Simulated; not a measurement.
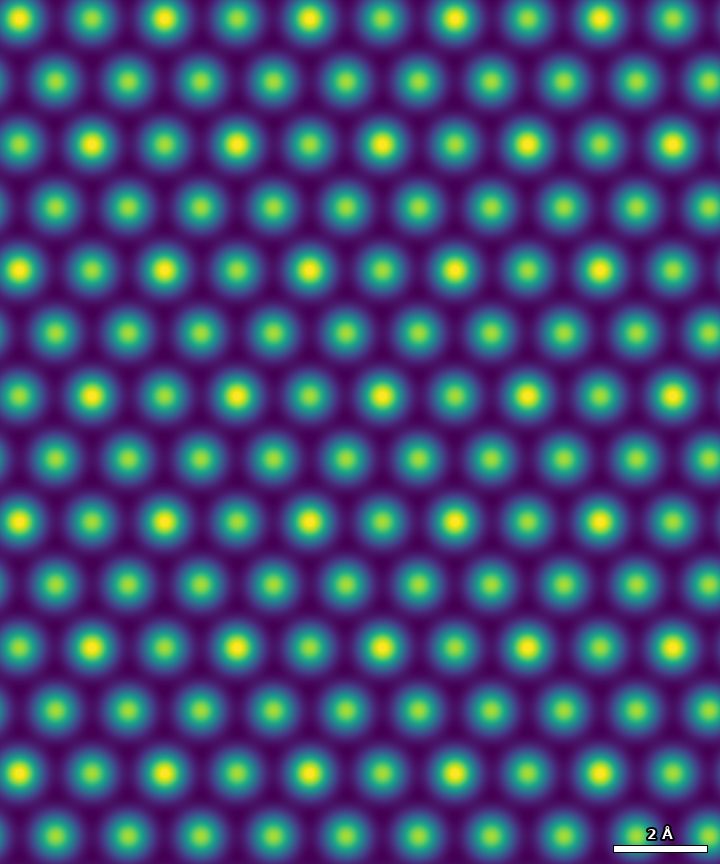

Z-contrast image of NaAg2 (Fd-3m, No. 227). Simulated incoherent Z contrast: every atom adds Z^1.7 spread by a probe of 0.79 Å full width; channelling and multiple scattering are left out. Structure used: the geometry relaxed (final pressure about 5 GPa) with DFT, PAW plane waves, pbe.

```
CELL_PARAMETERS angstrom
7.79651 0.00000 0.00000
0.00000 7.79651 0.00000
0.00000 0.00000 7.79651
ATOMIC_POSITIONS crystal
Ag 0.12500 0.12500 0.12500
Ag 0.62500 0.87500 0.37500
Ag 0.87500 0.87500 0.12500
Ag 0.37500 0.12500 0.37500
Na 0.00000 0.00000 0.50000
Na 0.25000 0.75000 0.25000
Ag 0.12500 0.62500 0.62500
Ag 0.62500 0.37500 0.87500
Ag 0.87500 0.37500 0.62500
Ag 0.37500 0.62500 0.87500
Na 0.00000 0.50000 0.00000
Na 0.25000 0.25000 0.75000
Ag 0.62500 0.12500 0.62500
Ag 0.12500 0.87500 0.87500
Ag 0.37500 0.87500 0.62500
Ag 0.87500 0.12500 0.87500
Na 0.50000 0.00000 0.00000
Na 0.75000 0.75000 0.75000
Ag 0.62500 0.62500 0.12500
Ag 0.12500 0.37500 0.37500
Ag 0.37500 0.37500 0.12500
Ag 0.87500 0.62500 0.37500
Na 0.50000 0.50000 0.50000
Na 0.75000 0.25000 0.25000
```

> Along which zone axis is the crystal seen: [211], [110], [111] or [210]? (Directions equivalent by symmetry count as one.)

[111]. The projected cells are 2.76 × 4.50 Å, 90° for [211]; 4.77 × 4.77 Å, 109° for [110]; 3.18 × 3.18 Å, 120° for [111]; 1.74 × 2.14 Å, 114° for [210], and the image repeats as the [111] one does.

Timing: the run behind this (6 atoms in its input) took 18 s of wall time on 2 threads (processor not recorded). Command: `dft run input.yaml --threads 2 --pin off --max-ram 2560MiB --backend cpu --events-out ev --progress --plain --runs-dir out`. The program was a development build.
